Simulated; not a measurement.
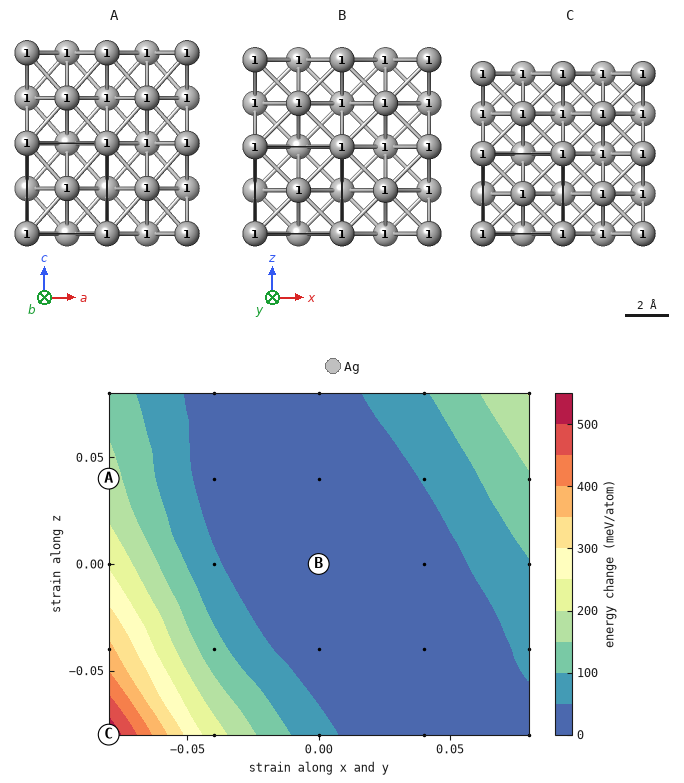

Solid Ag (Fm-3m): the cell is strained equally along x and y and separately along z, with the atoms kept at their fractional coordinates. x, y and z are the Cartesian axes of the input. The map is interpolated between the computed points (dots). The lettered frames are marked on it. Style: ball-and-stick. Shown: the conventional cell (4 times the calculation's cell), repeated 2 × 1 × 2 with one cell outlined, along the b axis. Lengths and directions refer to the drawn axes.

Theory: DFT r2SCAN, scalar-relativistic, plane waves, PAW. Set-up: plane-wave cutoff 500 eV; k-point mesh 20 × 20 × 20; occupations gaussian; smearing width 0.15 eV; no spin polarisation. Energies (free energies at the smearing named) are counted from the cell as listed in its source, which wasn't relaxed.

Question: Where is the lowest point of the map, and what else does it tell?

Answer: In pairs of (strain along x and y; strain along z): the lowest computed point lies at (0.000, 0.000) (0 meV/atom), the highest at (−0.080, −0.080) (538 meV/atom). The valley is tilted: raising the in-plane strain is made harder by raising the strain along z. Over the ranges scanned the energy rises more along the first axis, the in-plane strain. The pressure runs from −12.1 GPa at (0.080, 0.080) to 57.5 GPa at (−0.080, −0.080). The frames lie at A (−0.080, 0.040): 168 meV/atom, B (0.000, 0.000): 0 meV/atom, C (−0.080, −0.080): 538 meV/atom.

Timing: 25 of the runs behind this (r2SCAN single point) took 3.5 to 18 s of wall time each (median 11 s), on one thread of AMD EPYC 7R43 (Zen 3) or Intel Xeon Platinum 8488C (Sapphire Rapids). Launch command: `dft run input.yaml --threads 1 --pin off --max-ram 2560MiB --backend cpu --events-out ev --progress --plain --runs-dir out`. The hosts were shared, and the program was a development build.
